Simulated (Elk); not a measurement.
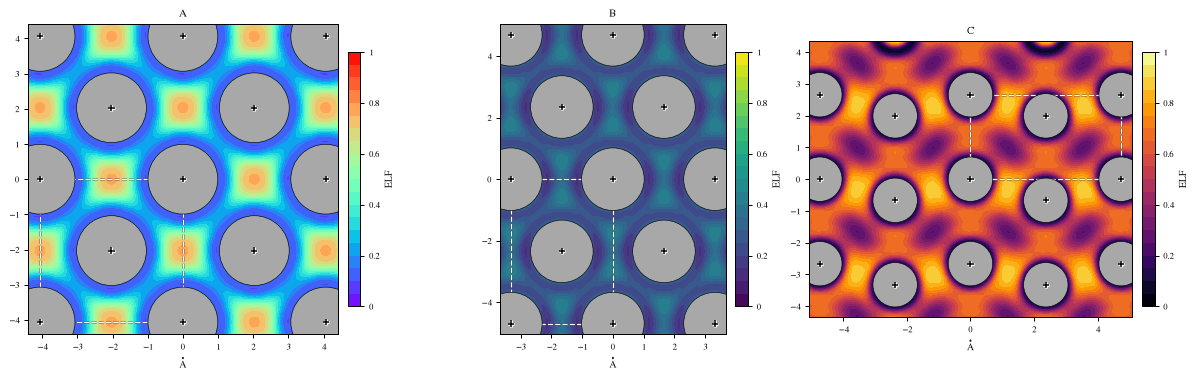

The electron localisation function of 3 systems, each on a plane through atoms (crosses mark nuclei in the plane; grey discs cover the cores).

Level of theory: DFT, PBE, all-electron APW+lo, Dirac cores, scalar-relativistic bands in Elk.

System 1: Nb, the (011) plane of the conventional cell. Space group Im-3m; a cell that goes back to a database of computed crystals (as listed there, or changed since), not necessarily the ambient phase.

System 2: Si, the (100) plane of the conventional cell. Space group I4₁/amd; a cell that goes back to a database of computed crystals (as listed there, or changed since), not necessarily the ambient phase.

System 3: Ti, the (010) plane of the conventional cell. Space group Fm-3m; computed without spin polarisation.

```
Ti
1.0
     4.06000    0.00000    0.00000
     0.00000    4.06000    0.00000
     0.00000    0.00000    4.06000
Ti
4
Direct
  0.00000 0.00000 0.00000
  0.50000 0.50000 0.00000
  0.50000 0.00000 0.50000
  0.00000 0.50000 0.50000
```

### Which map belongs to which system?

Panel A is system 3, Ti: the plane holds Ti. Ti–Ti (2.87 Å): the ELF is about 0.25 at the midpoint: no shared electron pair shows on this line. Panel B is system 1, Nb: the plane holds Nb. Nb–Nb (2.87 Å): the ELF is about 0.25 at the midpoint; no shared electron pair shows on this line. Panel C is system 2, Si: the plane holds Si. Si–Si (2.46 Å): the ELF peaks at about 0.90 between the atoms; localised, covalent bonding.

Run times: 3 timed runs behind this took 24 s to 2.4 min of wall time each, on one thread of Arm Neoverse N1. Launch command: `OMP_NUM_THREADS=1 elk`. The hosts were shared with other jobs, which can slow a run.
